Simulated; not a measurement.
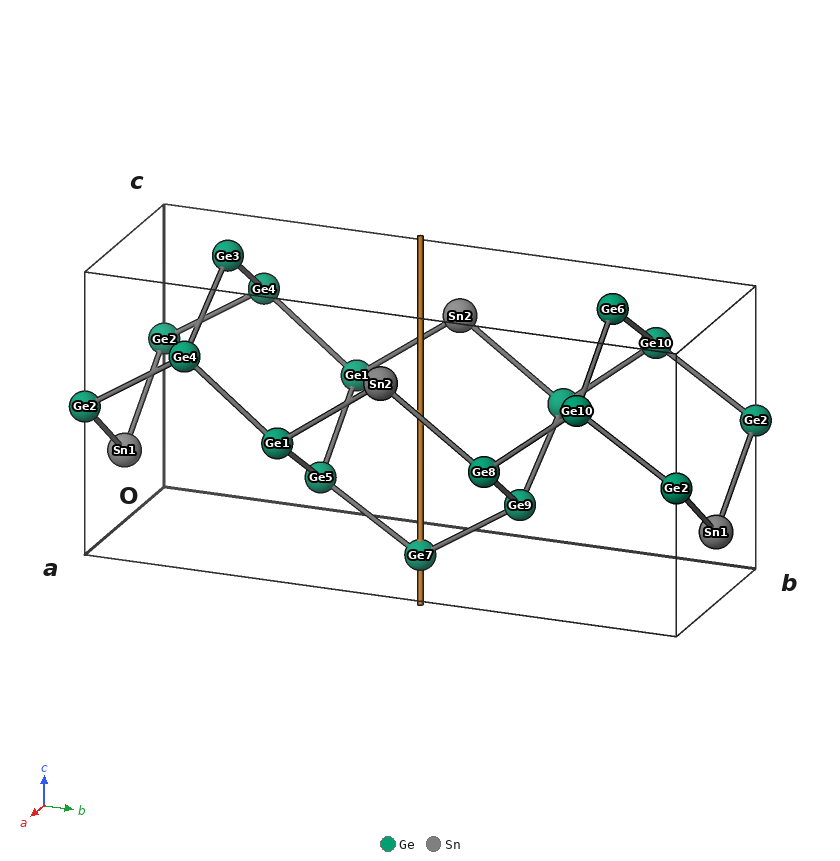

For SnGe5, the end point of a relaxation with DFT PBE, scalar-relativistic, plane waves, PAW: the coloured rod is the axis of a symmetry operation of the crystal. Geometry calculated from the standardised cell; symmetry tolerance 0.002 Å.

a = 4.181 Å, b = 12.532 Å, c = 5.921 Å, α = 90.00°, β = 90.00°, γ = 90.00°.

```json
{"atom": "Ge1", "x": "0.0000", "y": "0.3253", "z": "0.4882"}
{"atom": "Ge2", "x": "0.0000", "y": "0.0000", "z": "0.5243"}
{"atom": "Ge3", "x": "0.5000", "y": "0.1747", "z": "0.9882"}
{"atom": "Sn1", "x": "0.5000", "y": "0.0000", "z": "0.2502"}
{"atom": "Ge4", "x": "0.0000", "y": "0.1685", "z": "0.7496"}
{"atom": "Ge5", "x": "0.5000", "y": "0.3315", "z": "0.2496"}
{"atom": "Ge6", "x": "0.5000", "y": "0.8253", "z": "0.9882"}
{"atom": "Ge7", "x": "0.5000", "y": "0.5000", "z": "0.0243"}
{"atom": "Ge8", "x": "0.0000", "y": "0.6747", "z": "0.4882"}
{"atom": "Sn2", "x": "0.0000", "y": "0.5000", "z": "0.7502"}
{"atom": "Ge9", "x": "0.5000", "y": "0.6685", "z": "0.2496"}
{"atom": "Ge10", "x": "0.0000", "y": "0.8315", "z": "0.7496"}
```

Take the operation x, y, z → −x+1, −y+1, z.

> What kind of operation is it, and where does it lie?

It is a 2-fold rotation, about the line along [0 0 1] through (1/2, 1/2, 1/2).

> Onto which atom does it carry each atom (up to whole multiples of a, b and c)?

Ge1 → Ge8, Ge2 → Ge2, Ge3 → Ge6, Sn1 → Sn1, Ge4 → Ge10, Ge5 → Ge9, Ge6 → Ge3, Ge7 → Ge7, Ge8 → Ge1, Sn2 → Sn2, Ge9 → Ge5, Ge10 → Ge4.

> What is the crystal's space group?

No. 44, Imm2.

The PBE cell relaxation behind this (6 atoms in its input) needed 3.2 min of wall time on one thread of Intel Xeon 6975P-C (Granite Rapids), with a peak memory of 0.82 GiB. The command was `dft run input.yaml --threads 1 --pin off --max-ram 2560MiB --backend cpu --events-out ev --progress --plain --runs-dir out`. The host was shared, so the time is rough. The program was a development build.
